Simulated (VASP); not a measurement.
# Energy of In₂Ni₃Se₂ along an even scaling of the cell

System: In₂Ni₃Se₂ (R-3m, 7 atoms in the cell).
Method: Kohn-Sham DFT of a periodic cell, PBE, VASP PAW PBE potentials, recommended, spin-polarised (VASP 6.6.1).

The 5 runs differ only in the geometry, by an even scaling of the cell at fixed fractional positions. The structure derives from a Materials Project entry.

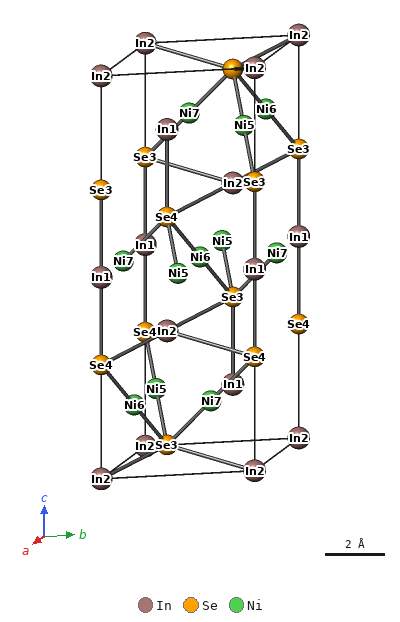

Figure 1. The structure of run 3 (ball-and-stick view of the cell 3 times as large as that of the calculation, set on its symmetry axes, seen slightly off an axis; atoms are numbered from 1 in the order of the input).

**INCAR of run 3**
```
SYSTEM = In2Ni3Se2
ALGO     = Normal         ! electronic algorithm
EDIFF    = 1E-7           ! SCF threshold, eV
ENCUT    = 520            ! plane-wave cutoff, eV
GGA      = PE             ! functional
ISIF     = 2              ! what is computed and relaxed
ISMEAR   = -1             ! smearing method
ISPIN    = 2              ! spin polarisation
LASPH    = .True.         ! aspherical terms in the spheres
LCHARG   = .False.        ! write CHGCAR
LMAXMIX  = 4              ! l up to which the mixer works
LORBIT   = 11             ! projections on sites
LREAL    = .False.        ! projectors in reciprocal space
LWAVE    = .False.        ! write WAVECAR
MAGMOM   = 0 0 0 0 1 1 1  ! initial moments
NBANDS   = 47             ! bands
NELM     = 150            ! most SCF steps
PREC     = Accurate       ! precision mode
SIGMA    = 0.05           ! smearing width, eV
```

**KPOINTS of run 3**
```
k-points
0
Gamma
  6 6 6
  0 0 0
```

**POSCAR of run 3**
```
In2Ni3Se2
1.0
    2.6918935433      1.5541654619      4.6857940021
   -2.6918935433      1.5541654619      4.6857940021
    0.0000000000     -3.1083309236      4.6857940021
In Se Ni
2 2 3
Direct
    0.5000000000      0.5000000000      0.5000000000
    0.0000000000      0.0000000000      0.0000000000
    0.7172085200      0.7172085200      0.7172085200
    0.2827914800      0.2827914800      0.2827914800
    0.5000000000      0.0000000000      0.0000000000
    0.0000000000      0.5000000000      0.0000000000
    0.0000000000      0.0000000000      0.5000000000
```

Command:
```bash
cat potpaw_PBE.64/In_d/POTCAR potpaw_PBE.64/Se/POTCAR potpaw_PBE.64/Ni/POTCAR > POTCAR
mpirun -np 1 vasp_std > vasp.out
```

Lattice vectors (Å) and fractional positions of run 3:
```
   2.691894    1.554165    4.685794
  -2.691894    1.554165    4.685794
   0.000000   -3.108331    4.685794
In  0.500000  0.500000  0.500000
In  0.000000  0.000000  0.000000
Se  0.717209  0.717209  0.717209
Se  0.282791  0.282791  0.282791
Ni  0.500000  0.000000 -0.000000
Ni  0.000000  0.500000 -0.000000
Ni -0.000000 -0.000000  0.500000
```

Run 4 has the same physical settings and fractional positions; its lattice vectors (Å) are:
```
   2.710083    1.564667    4.717456
  -2.710083    1.564667    4.717456
   0.000000   -3.129334    4.717456
```

**Results, with one run withheld**

```tsv
run	volume per atom (Å³)	free energy per atom, from the lowest run given (meV)	pressure (GPa)
1	16.117	49.66	11.11
2	16.460	29.00	8.18
3	16.803	14.27	5.57
4	17.146	?	?
5	17.489	0.00	1.20
```

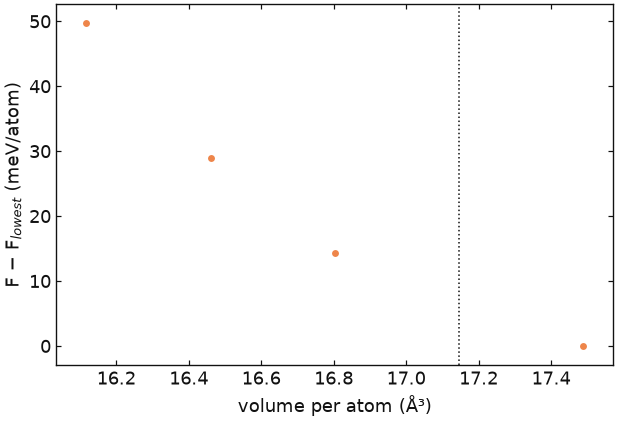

Figure 2. Free energy per atom of the runs given; the dotted line marks run 4.

Estimate the energy of run 4 from the others.

A quadratic polynomial in V^(−2/3) (the Birch–Murnaghan form), fitted to the 4 runs given, misses them by at most 0.03 meV per atom. With x = V^(−2/3) − 0.15303 Å⁻², it reads F = 17.926 + 6491.8 x + 5.6499e+05 x² (meV per atom). At run 4 it gives 4.73 meV per atom, and the run itself gives 4.79. The slope of the fit gives a pressure −dF/dV of 3.29 GPa there, and the run prints 3.26 GPa. The fit has no minimum inside this range.

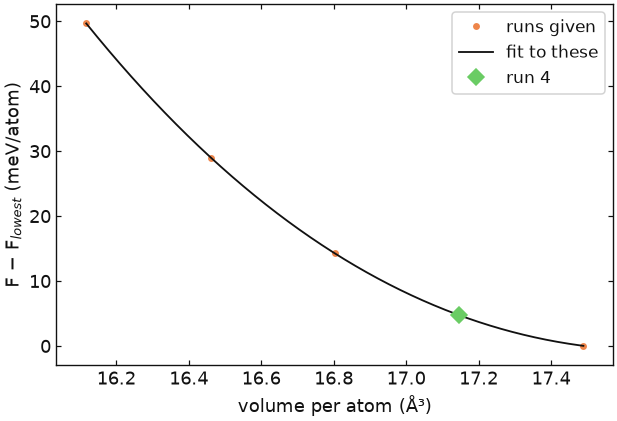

Figure 3. The fit and the withheld run.

**OSZICAR and lines of OUTCAR (run 4)**
```
N       E                     dE             d eps       ncg     rms          rms(c)
DAV:   1     0.639938560267E+03    0.63994E+03   -0.29595E+04  6024   0.187E+03
DAV:   2     0.537838429517E+02   -0.58615E+03   -0.55978E+03  6016   0.455E+02
DAV:   3    -0.283406780863E+02   -0.82125E+02   -0.78783E+02  6594   0.181E+02
DAV:   4    -0.328069291201E+02   -0.44663E+01   -0.44201E+01  7024   0.418E+01
DAV:   5    -0.329689085641E+02   -0.16198E+00   -0.16192E+00  8684   0.783E+00    0.184E+01
DAV:   6    -0.369820289669E+02   -0.40131E+01   -0.32725E+01  7500   0.745E+01    0.236E+01
DAV:   7    -0.307706979849E+02    0.62113E+01   -0.13671E+01  7738   0.577E+01    0.513E+00
DAV:   8    -0.308234028122E+02   -0.52705E-01   -0.19243E+00  8736   0.113E+01    0.334E+00
DAV:   9    -0.307514902654E+02    0.71913E-01   -0.42711E-01  6986   0.702E+00    0.966E-01
DAV:  10    -0.307527433516E+02   -0.12531E-02   -0.25718E-02  7275   0.123E+00    0.828E-01
DAV:  11    -0.307522022187E+02    0.54113E-03   -0.24598E-03  8666   0.328E-01    0.577E-01
DAV:  12    -0.307515779524E+02    0.62427E-03   -0.16470E-03  8684   0.539E-01    0.803E-02
DAV:  13    -0.307516385175E+02   -0.60565E-04   -0.50166E-04  6696   0.151E-01    0.703E-02
DAV:  14    -0.307516413007E+02   -0.27832E-05   -0.22735E-05  7660   0.408E-02    0.456E-02
DAV:  15    -0.307516461587E+02   -0.48580E-05   -0.26895E-05  8307   0.396E-02    0.120E-02
DAV:  16    -0.307516467107E+02   -0.55202E-06   -0.51735E-06  7586   0.196E-02    0.385E-03
DAV:  17    -0.307516465374E+02    0.17328E-06   -0.27240E-07  5711   0.401E-03    0.175E-03
DAV:  18    -0.307516464051E+02    0.13229E-06   -0.77947E-08  3978   0.228E-03    0.832E-04
DAV:  19    -0.307516462952E+02    0.10987E-06   -0.25209E-08  3799   0.115E-03    0.291E-04
DAV:  20    -0.307516462811E+02    0.14179E-07   -0.77695E-09  3834   0.768E-04
   1 F= -.30751646E+02 E0= -.30733812E+02  d E =-.356691E-01  mag=     0.0000
[... from OUTCAR:]
  free energy    TOTEN  =       -30.75164628 eV
  energy without entropy =      -30.71597719  energy(sigma->0) =      -30.73381173
 E-fermi :   7.9466     XC(G=0): -11.2888     alpha+bet :-13.6873
  free  energy   TOTEN  =       -30.7516462811 eV
  energy  without entropy=      -30.7159771863  energy(sigma->0) =      -30.73381173
```

Wall times with 7 atoms in the input: PBE equation of state (4 runs), 8.6 to 13 min each; PBE single point, 12 min. They ran on one MPI rank of AMD EPYC 7R43 (Zen 3). Each time covers all that its run computed. The hosts were shared with other jobs, which can slow a run.
